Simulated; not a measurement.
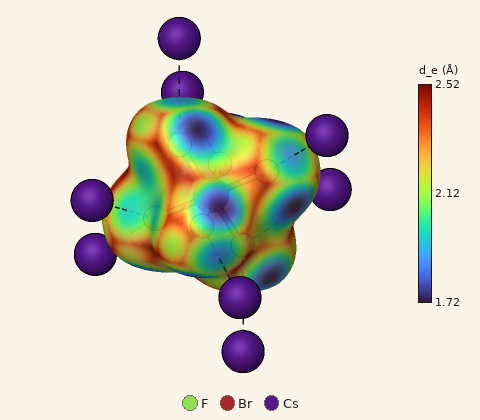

Hirshfeld surface computed for one BrF6 unit (covalently bonded non-metal atoms) in CsBrF6 (R-3), coloured by d_e. Dashed lines lead to the closest neighbours outside.

The surface is where the fragment's share of the procrystal density (the sum of the densities of spherically averaged neutral Hartree-Fock atoms) equals one half. d_i and d_e are the distances from the surface to the nearest nucleus inside and outside. From Rb on the atoms have core potentials, so only their outer electrons count.

The cell is taken from coordinates from a relaxation with DFT PBE, scalar-relativistic, plane waves, PAW.

```
Cs Br F
1.0
     8.25311    0.00000    0.00000
    -4.12656    7.14741    0.00000
     0.00000    0.00000    8.28686
Cs Br F
3 3 18
Direct
  0.00000 0.00000 0.50000
  0.66667 0.33333 0.83333
  0.33333 0.66667 0.16667
  0.00000 0.00000 0.00000
  0.66667 0.33333 0.33333
  0.33333 0.66667 0.66667
  0.45205 0.23958 0.46805
  0.78753 0.54795 0.46805
  0.76042 0.21247 0.46805
  0.54795 0.76042 0.53195
  0.21247 0.45205 0.53195
  0.23958 0.78753 0.53195
  0.11872 0.57292 0.80139
  0.45420 0.88128 0.80139
  0.42708 0.54580 0.80139
  0.21462 0.09375 0.86528
  0.87913 0.78538 0.86528
  0.90625 0.12087 0.86528
  0.78538 0.90625 0.13472
  0.12087 0.21462 0.13472
  0.09375 0.87913 0.13472
  0.88128 0.42708 0.19861
  0.54580 0.11872 0.19861
  0.57292 0.45420 0.19861
```

### What is the shortest distance from the fragment to an atom outside it?

F–Cs, 3.24 Å.

### How is the surface shared among contacts (nearest atom inside ··· nearest atom outside)?

F···F 67 %, F···Cs 33 %. The surface faces 20 neighbours with more than 2 % of its area each: 12 F + 8 Cs.

### Give the size and shape of the surface.

It encloses about 97 Å³, has an area of about 114 Å² and a globularity of 0.90 (1 for a sphere).

Cost: a run of the PBE cell relaxation behind this (8 atoms in its input) needed 54 s of wall time on 4 threads of Arm Neoverse V2, with a peak memory of 0.6 GiB. Command: `dft run input.yaml --threads 4 --pin off --max-ram 9216MiB --backend cpu --events-out ev --progress --plain --runs-dir out`. The host was shared, and the program was a development build.
